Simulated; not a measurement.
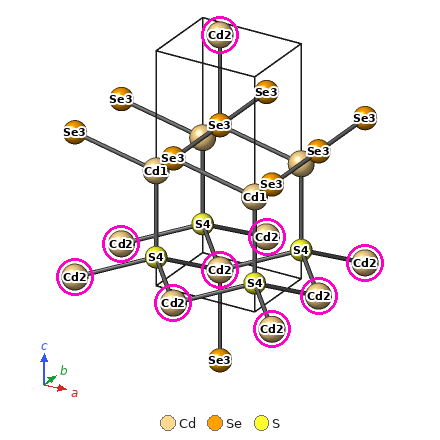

The system is Cd2SeS (P3m1, No. 156; 4 atoms in the cell); the picture shows the reference structure. The energy is mapped over a free internal coordinate and the cell. Coordinates scanned: (1) shift of Cd2 along [0 0 1] of the conventional cell, Cartesian (0 0 1), its symmetry partners moved as symmetry demands (measured in the relaxed cell); (2) volume per atom at fixed shape. Nothing is relaxed (all other coordinates fixed). Grid: 5 × 5 points. Points are written as (first, second). Energies are in meV/atom, from the lowest grid point. Computed with DFT PBE, scalar-relativistic, plane waves, PAW. Settings: cutoff 420 eV, k-mesh 9×9×4 in the order of the run's cell vectors, gaussian smearing 0.05 eV, no spin polarisation.

Its coordinates:

```xyz
4
Lattice="4.2868 0.0000 0.0000 -2.1434 3.7125 0.0000 0.0000 0.0000 6.9985" Properties=species:S:1:pos:R:3 pbc="T T T"
Cd    0.0000    0.0000    3.4233
Cd    0.0000    2.4750    0.0732
Se    0.0000    2.4750    4.3836
S     0.0000    0.0000    0.8539
```

Range: shift of Cd2 along [0 0 1] of the conventional cell, Cartesian (0 0 1), its symmetry partners moved as symmetry demands (measured in the relaxed cell) from −0.308 to 0.308 Å; volume per atom at fixed shape from 25.62 to 30.07 Å³.

**What will the energy surface look like?**

The lowest grid point is at (0.000 Å, 27.85 Å³). No other kind of well shows on this grid. The highest grid point, (−0.308 Å, 25.62 Å³), lies 141 meV/atom above the lowest. Round the minimum the two coordinates are nearly uncoupled.

| second ↓, first → | −0.308 | −0.154 | 0.000 | 0.154 | 0.308 |
| --- | --- | --- | --- | --- | --- |
| 30.07 | 96 | 38 | 23 | 34 | 58 |
| 28.96 | 87 | 22 | 6 | 18 | 44 |
| 27.85 | 89 | 18 | 0 | 12 | 41 |
| 26.73 | 106 | 28 | 7 | 21 | 51 |
| 25.62 | 141 | 54 | 32 | 46 | 79 |

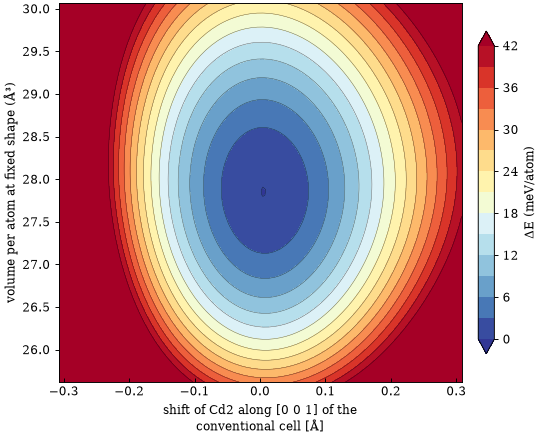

In the figure: filled contours, one colour for all values above the top of the scale. Between grid points the surface is interpolated.

Each point was launched as `dft run input.yaml --threads 1 --pin off --max-ram 2048MiB --backend cpu --events-out ev --progress --plain --runs-dir out`. The whole map (25 points run) took 13 min on 1 thread of Arm Neoverse N1, on a shared host.
